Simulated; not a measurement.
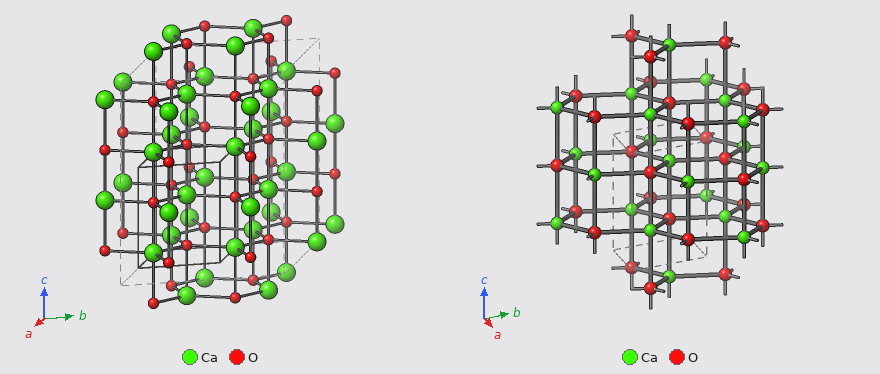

Left: the structure. Right: its underlying net. Nodes are coloured by element. Short stubs are edges that leave the cut-out.

The compound is CaO (space group P6_3/mmc, No. 194), taken as the input geometry of an electronic-structure calculation (not necessarily at equilibrium).

Bonds are taken as Ca–O below 2.7 Å. Atoms with one bond or none are removed and atoms with two bonds are replaced by edges, until no such atom is left.

The result is a uninodal 5-connected, three-periodic net: Ca and O are 5-connected nodes. It is the bnn net, known from eclipsed honeycomb layers linked along c. It is a single net, without interpenetration.

```
    node  links  point symbol              coordination sequence
Ca and O      5         4⁶·6⁴  5 14 29 50 77 110 149 194 245 302
```

Run time: the LDA single point behind this (4 atoms in its input) took 3.5 s of wall time on one thread (processor not recorded). The program was a development build.
